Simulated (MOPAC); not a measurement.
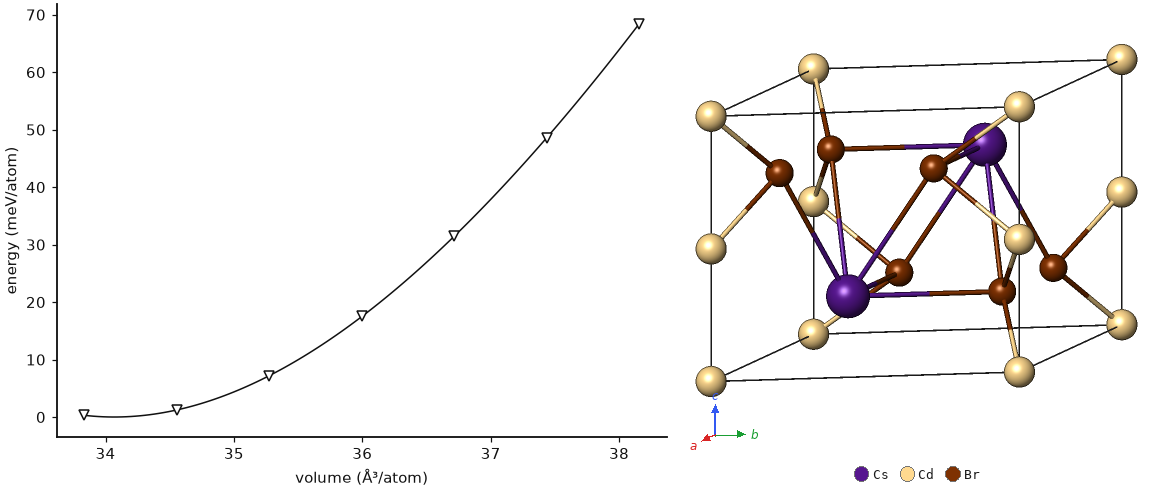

The plot gives the computed energy against volume for CsCdBr₃, space group P6_3/mmc (No. 194). The conventional cell is drawn beside the plot.

Cell as given: a = 7.861 Å, b = 7.861 Å, c = 6.726 Å, α = 90.00°, β = 90.00°, γ = 120.00°; 10 atoms.

Calculation (MOPAC 23.2.5): tight-binding or semiempirical theory, no spin polarisation; energies at scaled volumes of the given cell, shape and fractions fixed, counted from the fit's minimum, third-order Birch-Murnaghan fit. Level: PM7.

```tsv
setting	value
k mesh	1×1×1
potentials	the method's own minimal valence basis
program settings	supercell 2,2,2
```

What equilibrium volume and bulk modulus follow from the curve?

Answer. A third-order Birch–Murnaghan fit gives V0 = 34.07 Å³/atom, B0 = 58.5 GPa and B′ = 6.1.

Limits of the calculation: gamma point supercell; the atomic fractions, and in a volume scan the shape, are frozen while scaling, which makes layered, chain and framework solids too stiff.

Cost: 8 timed runs behind this took 7.5 to 54 s of wall time each (median 7.7 s), on one thread of Arm Neoverse V1. Launch command: `mopac CsCdBr3.mop`. The hosts were shared with other jobs, which can slow a run.
